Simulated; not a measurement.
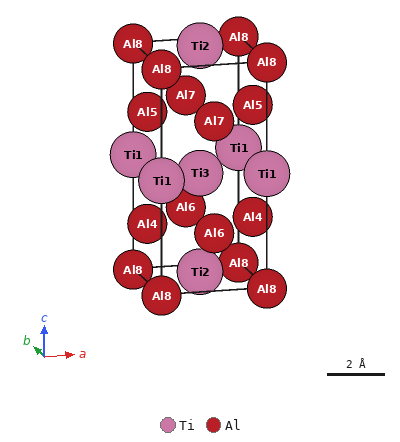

Fig. 1: The input geometry of run A (spheres-only view of the cell of the calculation, seen slightly off an axis; atoms are numbered from 1 in the order of the input). An atom can appear more than once, as a periodic image.

**Two runs on Ti₃Al₅**

System: Ti₃Al₅ (P4mm, 8 atoms in the cell).
Method of run A: DFT PBEsol, scalar-relativistic, plane waves, PAW, no spin polarisation.

The structure derives from a Materials Project entry. Text and figures count atoms from 1; the logs count them from 0 in places.

The input, run A:
```yaml
crystal:
  lattice:
    - [3.88329512, 0.0, 0.0]
    - [0.0, 3.88329512, 0.0]
    - [0.0, 0.0, 8.2968849545]
  atoms:
    - { symbol: Ti, position: [0.0, 0.0, 0.503773768] }
    - { symbol: Ti, position: [0.5, 0.5, 0.0281081157] }
    - { symbol: Ti, position: [0.5, 0.5, 0.4638418513] }
    - { symbol: Al, position: [0.0, 0.5, 0.2554071148] }
    - { symbol: Al, position: [0.0, 0.5, 0.75070388] }
    - { symbol: Al, position: [0.5, 0.0, 0.2554071148] }
    - { symbol: Al, position: [0.5, 0.0, 0.75070388] }
    - { symbol: Al, position: [0.0, 0.0, -0.004635618] }
basis:
  ecutwfc: 420
kpoints:
  mp_grid: { grid: [10, 10, 6] }
hamiltonian:
  xc: pbesol
scf:
  occupations: { method: gaussian, width: 0.15 }
output:
  forces: true
  stress: true
  eigenvalues: true
```

Command:
```bash
dft run input.yaml --threads 2 --pin off --max-ram 5120MiB --backend cpu --events-out ev --progress --plain --runs-dir out
```

Hardware: 2 threads of Intel Xeon @ 2.90GHz (Ice Lake), 192 GiB of memory available, shared host.

Output, shortened to warnings, some set-up lines, iterations and results (run A):
```
Basis set: ecut = 420 eV, 2483 PW (Γ), exchange–correlation on 54×54×120 points (8 copies of the dense FFT grid, shifted against one another)
Symmetry: 8 space group operations
k-points: 84 of 600 (time reversal used)
Initial density: superposition of atomic densities (neutral atoms: chi_scale 0, normalization atom), corrected by the library's trained network
[...]
SCF iter   1: F=—  HF=-10047.361275 eV  |F-HF|=—  |Δ(HF+E_count)|=         —  Δρ=8.72e-3  dr2=2.16e-1  ethr=1.77e-3  ⟨swp⟩=6.6  Hψ=13117  notcnv=0
SCF iter   2: F=—  HF=-10047.346107 eV  |F-HF|=—  |Δ(HF+E_count)|=   1.52e-2  Δρ=4.09e-3  dr2=5.56e-2  ethr=4.24e-4  ⟨swp⟩=1.0  Hψ=3528  notcnv=0
SCF iter   3: F=—  HF=-10047.341197 eV  |F-HF|=—  |Δ(HF+E_count)|=   4.91e-3  Δρ=5.39e-4  dr2=1.08e-3  ethr=1.09e-4  ⟨swp⟩=2.0  Hψ=3052  notcnv=0
SCF iter   4: F=—  HF=-10047.341067 eV  |F-HF|=—  |Δ(HF+E_count)|=   1.30e-4  Δρ=1.40e-4  dr2=1.03e-4  ethr=2.12e-6  ⟨swp⟩=2.2  Hψ=3462  notcnv=0
SCF iter   5: F=—  HF=-10047.341051 eV  |F-HF|=—  |Δ(HF+E_count)|=   1.55e-5  Δρ=3.46e-5  dr2=2.50e-6  ethr=2.02e-7  ⟨swp⟩=2.0  Hψ=3578  notcnv=0
SCF iter   6: F=—  HF=-10047.341044 eV  |F-HF|=—  |Δ(HF+E_count)|=   6.79e-6  Δρ=1.17e-5  dr2=2.51e-7  ethr=4.90e-9  ⟨swp⟩=2.0  Hψ=3969  notcnv=0  defer=74
SCF iter   7: F=-10047.341044 eV  HF=-10047.341044 eV  |F-HF|=4.85e-9  |Δ(HF+E_count)|=   4.49e-8  Δρ=2.51e-6  dr2=7.70e-9  ethr=1.96e-10  ⟨swp⟩=9.0  Hψ=11456  notcnv=0
SCF 1 converged in 7 iterations: F = -10047.341044 eV  dr2 = 7.70e-9
SCF converged after 7 iterations
Free energy (F): -10047.341044 eV
Harris-Foulkes:  -10047.341044 eV  (|F-HF|=4.85e-9)
Internal energy: -10047.285327 eV  (E = F + TS)
E sigma→0 (E₀):  -10047.313186 eV
Entropy (-TS):   -0.055717 eV (-6.965 meV/atom)
Fermi energy:    10.618834 eV
--- Per-component energies (eV) ---
  E_band       = -471.592946
  E_kinetic    = 941.742391
  E_local      = -3730.559251  (includes V_loc(G=0)·N_el)
  E_nonlocal   = 83.732053
  E_hartree    = 1641.359683
  E_xc         = -491.221698
  E_vxc        = -515.634146  (∫ρ·V_xc dr)
  E_paw        = -5344.275949  (= ΣΔE_a)
  E_vpaw       = -533.595901  (= ΣTr[D̂ρ^β])
  E_aug_tail   = 0.000344  (compensation charges beyond the density's cutoff)
  E_ewald      = -3148.576749
  E_core_change = 0.513848  (= ΣΔE_core)
  E_smearing   = -0.055717  (= −TS)
  E_closure    = 0.000000  (closes the sum)
  Σ components = -10047.341044   (vs F -10047.341044, Δ=0.00e0)
--- Forces (eV/Å), atoms counted from 1 ---
  atom   1  Ti    -0.00000000     0.00000000    -0.23504480
  atom   2  Ti     0.00000000     0.00000000    -1.23429269
  atom   3  Ti     0.00000000     0.00000000     2.02424528
  atom   4  Al    -0.00000000     0.00000000    -0.33501535
  atom   5  Al     0.00000000     0.00000000    -0.01305698
  atom   6  Al     0.00000000     0.00000000    -0.33501535
  atom   7  Al    -0.00000000     0.00000000    -0.01305698
  atom   8  Al     0.00000000     0.00000000     0.14123362
  max |Σ_I F_I| component: 3.26e-6 eV/Å
--- Stress (GPa, compression-positive) ---
        1.300007       0.000000       0.000000
        0.000000       1.300007       0.000000
        0.000000       0.000000       1.597280
  P = ⅓ Tr σ = 1.3991 GPa (13.991 kbar)
```

The input of run B differs as follows (lines with − go, lines with + come):
```diff
-    - { symbol: Ti, position: [0.0, 0.0, 0.503773768] }
-    - { symbol: Ti, position: [0.5, 0.5, 0.0281081157] }
-    - { symbol: Ti, position: [0.5, 0.5, 0.4638418513] }
-    - { symbol: Al, position: [0.0, 0.5, 0.2554071148] }
-    - { symbol: Al, position: [0.0, 0.5, 0.75070388] }
-    - { symbol: Al, position: [0.5, 0.0, 0.2554071148] }
-    - { symbol: Al, position: [0.5, 0.0, 0.75070388] }
-    - { symbol: Al, position: [0.0, 0.0, -0.004635618] }
+    - { symbol: Ti, position: [0.0, 0.0, 0.501886884] }
+    - { symbol: Ti, position: [0.5, 0.5, 0.0140540579] }
+    - { symbol: Ti, position: [0.5, 0.5, 0.4819209256] }
+    - { symbol: Al, position: [0.0, 0.5, 0.2538793661] }
+    - { symbol: Al, position: [0.0, 0.5, 0.7491761313] }
+    - { symbol: Al, position: [0.5, 0.0, 0.2538793661] }
+    - { symbol: Al, position: [0.5, 0.0, 0.7491761313] }
+    - { symbol: Al, position: [0.0, 0.0, -0.002317809] }
```

What does this change do to the results?

With the same functional and potentials, run B lies 36.8 meV per atom lower. The pressure goes from 1.40 to 0.27 GPa. The largest force goes from 2.024 to 0.619 eV/Å. The number of SCF iterations is the same.

Output, shortened to warnings, some set-up lines, iterations and results (run B):
```
Basis set: ecut = 420 eV, 2483 PW (Γ), exchange–correlation on 54×54×120 points (8 copies of the dense FFT grid, shifted against one another)
Symmetry: 8 space group operations
k-points: 84 of 600 (time reversal used)
Initial density: superposition of atomic densities (neutral atoms: chi_scale 0, normalization atom), corrected by the library's trained network
[...]
SCF iter   1: F=—  HF=-10047.670458 eV  |F-HF|=—  |Δ(HF+E_count)|=         —  Δρ=1.14e-2  dr2=4.95e-1  ethr=1.77e-3  ⟨swp⟩=6.6  Hψ=13249  notcnv=0
SCF iter   2: F=—  HF=-10047.643570 eV  |F-HF|=—  |Δ(HF+E_count)|=   2.69e-2  Δρ=5.15e-3  dr2=1.19e-1  ethr=9.71e-4  ⟨swp⟩=1.7  Hψ=3613  notcnv=0  defer=3
SCF iter   3: F=—  HF=-10047.635462 eV  |F-HF|=—  |Δ(HF+E_count)|=   8.11e-3  Δρ=6.64e-4  dr2=9.51e-4  ethr=2.34e-4  ⟨swp⟩=2.0  Hψ=2920  notcnv=0  defer=3
SCF iter   4: F=—  HF=-10047.635342 eV  |F-HF|=—  |Δ(HF+E_count)|=   1.21e-4  Δρ=1.60e-4  dr2=1.11e-4  ethr=1.87e-6  ⟨swp⟩=2.0  Hψ=3440  notcnv=0  defer=3
SCF iter   5: F=—  HF=-10047.635325 eV  |F-HF|=—  |Δ(HF+E_count)|=   1.65e-5  Δρ=4.16e-5  dr2=3.75e-6  ethr=2.18e-7  ⟨swp⟩=2.0  Hψ=3550  notcnv=0  defer=3
SCF iter   6: F=—  HF=-10047.635311 eV  |F-HF|=—  |Δ(HF+E_count)|=   1.43e-5  Δρ=1.27e-5  dr2=3.14e-7  ethr=7.35e-9  ⟨swp⟩=2.1  Hψ=3985  notcnv=0  defer=109
SCF iter   7: F=-10047.635311 eV  HF=-10047.635311 eV  |F-HF|=7.23e-9  |Δ(HF+E_count)|=   6.02e-8  Δρ=2.79e-6  dr2=1.01e-8  ethr=1.96e-10  ⟨swp⟩=9.2  Hψ=11661  notcnv=0
SCF 1 converged in 7 iterations: F = -10047.635311 eV  dr2 = 1.01e-8
SCF converged after 7 iterations
Free energy (F): -10047.635311 eV
Harris-Foulkes:  -10047.635311 eV  (|F-HF|=7.23e-9)
Internal energy: -10047.580615 eV  (E = F + TS)
E sigma→0 (E₀):  -10047.607963 eV
Entropy (-TS):   -0.054696 eV (-6.837 meV/atom)
Fermi energy:    10.604168 eV
--- Per-component energies (eV) ---
  E_band       = -471.080040
  E_kinetic    = 940.717474
  E_local      = -3692.817439  (includes V_loc(G=0)·N_el)
  E_nonlocal   = 83.324453
  E_hartree    = 1623.114429
  E_xc         = -490.937148
  E_vxc        = -515.280325  (∫ρ·V_xc dr)
  E_paw        = -5344.017837  (= ΣΔE_a)
  E_vpaw       = -533.256391  (= ΣTr[D̂ρ^β])
  E_aug_tail   = 0.000337  (compensation charges beyond the density's cutoff)
  E_ewald      = -3167.478731
  E_core_change = 0.513848  (= ΣΔE_core)
  E_smearing   = -0.054696  (= −TS)
  E_closure    = 0.000000  (closes the sum)
  Σ components = -10047.635311   (vs F -10047.635311, Δ=0.00e0)
--- Forces (eV/Å), atoms counted from 1 ---
  atom   1  Ti    -0.00000000     0.00000000    -0.07095171
  atom   2  Ti    -0.00000000     0.00000000    -0.43435564
  atom   3  Ti     0.00000000     0.00000000     0.61888863
  atom   4  Al    -0.00000000     0.00000000    -0.06998760
  atom   5  Al     0.00000000     0.00000000    -0.00687838
  atom   6  Al     0.00000000     0.00000000    -0.06998760
  atom   7  Al    -0.00000000     0.00000000    -0.00687838
  atom   8  Al     0.00000000     0.00000000     0.04016284
  max |Σ_I F_I| component: 1.22e-5 eV/Å
--- Stress (GPa, compression-positive) ---
        0.371446       0.000000       0.000000
        0.000000       0.371446       0.000000
        0.000000       0.000000       0.066372
  P = ⅓ Tr σ = 0.2698 GPa (2.698 kbar)
```

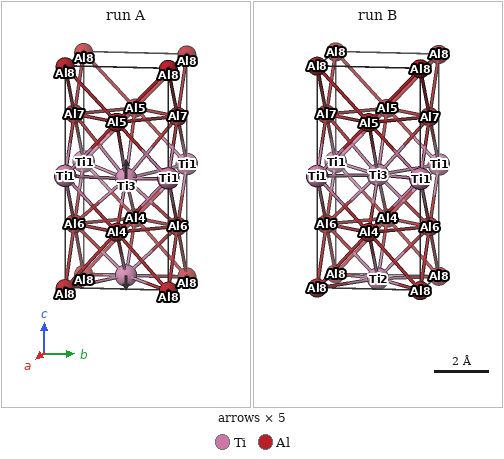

Fig. 2: The two input geometries at one scale (ball-and-stick view of the cell of the calculation, seen slightly off an axis). The black arrows on the first give the shifts of the atoms relative to the cell, with their mean removed, magnified 5 times. The largest move is that of Ti3, 0.15 Å. By element the largest moves are Ti 0.15 Å, Al 0.02 Å. (The mean shift of all atoms is removed.) The cell stays as it was. Among the contacts that change: Ti3–Al5 3.072 → 2.947 Å, Ti3–Al4 2.600 → 2.711 Å, Ti2–Al5 3.011 → 2.933 Å, Ti2–Al4 2.707 → 2.780 Å.

The two runs side by side:

| quantity | run A | run B |
| --- | --- | --- |
| outcome | converged | converged |
| free energy per atom (eV) | −1255.9176 | −1255.9544 |
| energy per atom, smearing taken to zero (eV) | −1255.9141 | −1255.9510 |
| gap on the mesh (eV) | 0.00 | 0.00 |
| pressure (GPa) | 1.40 | 0.27 |
| largest force (eV/Å) | 2.024 | 0.619 |
| SCF iterations | 7 | 7 |
| irreducible k-points | 84 | 84 |
| plane waves at Γ | 2483 | 2483 |
| wall time (shared host) | 13 s | 15 s |
